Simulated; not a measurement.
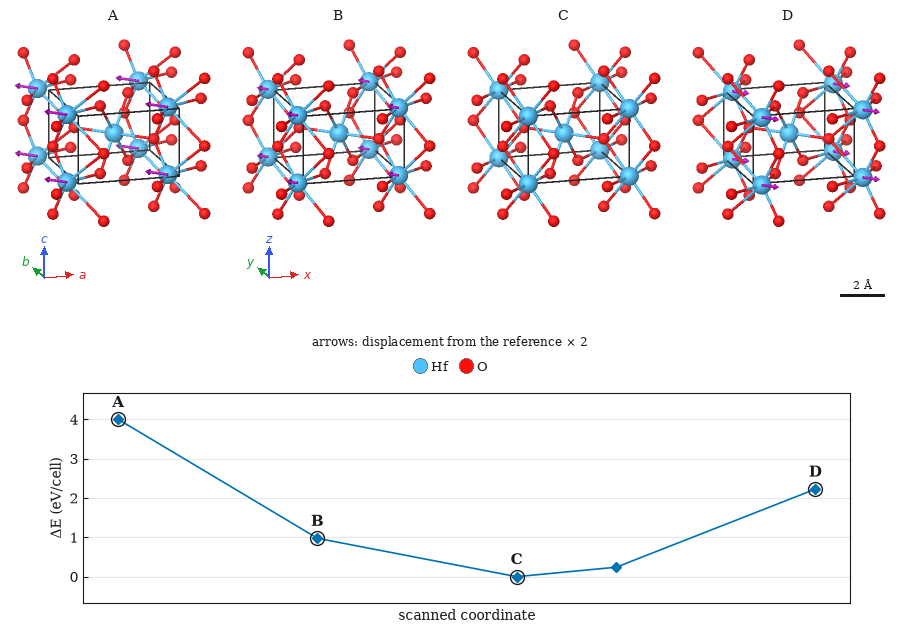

Frames of a one-coordinate scan of a crystal of HfO₂ (P4_2/mnm). The picture is a ball-and-stick view of the cell of the calculation, seen slightly off an axis. Purple arrows: displacements from the reference.

Computed with DFT r2SCAN, scalar-relativistic, plane waves, PAW. (plane-wave cutoff 500 eV; k-point mesh 6 × 6 × 8; occupations gaussian; smearing width 0.05 eV; no spin polarisation). Energies (free energies at the smearing named) are counted from the relaxed crystal.

### Which coordinate changes from frame to frame?

A Hf atom (one in each cell of 6 atoms) is moved along Cartesian [1 -1 0], all else fixed. In the frames the displacement is −0.60 Å (A), −0.30 Å (B), 0.00 Å (C), 0.45 Å (D). Of the computed points the lowest is at the displacement 0.00 Å, 0.00 eV/cell. The end points stand at 4.00 eV/cell (−0.60 Å) and 2.23 eV/cell (0.45 Å). A fit over the points gives a curvature at zero of about 22 eV/Å². At the highest point the shortest interatomic distance is 1.77 Å, against 2.09 Å in the reference. The distortion takes the space group from P4_2/mnm to Amm2.

Cost: 5 of the runs behind this (r2SCAN single point; inputs of 6 atoms) took 44 to 78 s of wall time each (median 64 s), on one thread of Intel Xeon Platinum 8259CL (Skylake/Cascade Lake). The hosts were shared, so the times are rough. The program was a development build.
